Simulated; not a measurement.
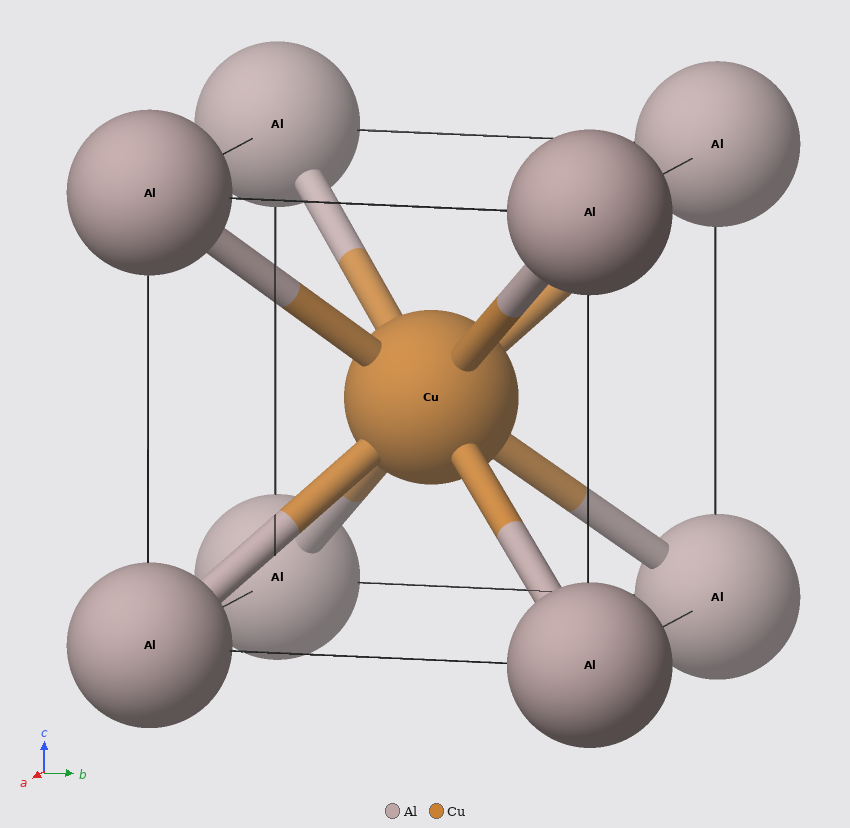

The image is a ball-and-stick drawing of a crystal, viewed slightly off an axis. The lines enclose the simulation cell; boundary atoms appear with their images.

Input deck:
```yaml
crystal:
  lattice:
    - [2.9568445749, 0.0, 0.0]
    - [0.0, 2.9568445749, 0.0]
    - [0.0, 0.0, 2.9568445749]
  atoms:
    - { symbol: Al, position: [0.0048814729, 0.0048814729, 0.0048814729] }
    - { symbol: Cu, position: [0.4979273338, 0.4979273338, 0.4979273338] }
basis:
  ecutwfc: 500
kpoints:
  mp_grid: { grid: [20, 20, 20] }
hamiltonian:
  xc: r2scan
scf:
  occupations: { method: gaussian, width: 0.15 }
output:
  forces: true
  stress: true
  eigenvalues: true
```
Run as:
```sh
dft run input.yaml --threads 2 --pin off --max-ram 5120MiB --backend cpu --events-out ev --progress --plain --runs-dir out
```

Method used: DFT r2SCAN, scalar-relativistic, plane waves, PAW. It ran with E_cut = 500 eV, k-grid 20×20×20, Gaussian smearing of 0.15 eV, no spin polarisation.

**What is the band gap, if any?**

No gap: in this calculation bands cross the Fermi level.

**What pressure does the calculation give for this cell?**

The computed pressure is 0.1 GPa, close to zero.

The initial geometry was a structure listed in the Materials Project. The cell was then strained or its atoms displaced on purpose. The program was used for an electronic-structure calculation on it.

Run time: the r2SCAN single point behind this (2 atoms in its input) took 34 s on 2 threads of Arm Neoverse V1, with a peak memory of 0.74 GiB. The host was shared, and the program was a development build.
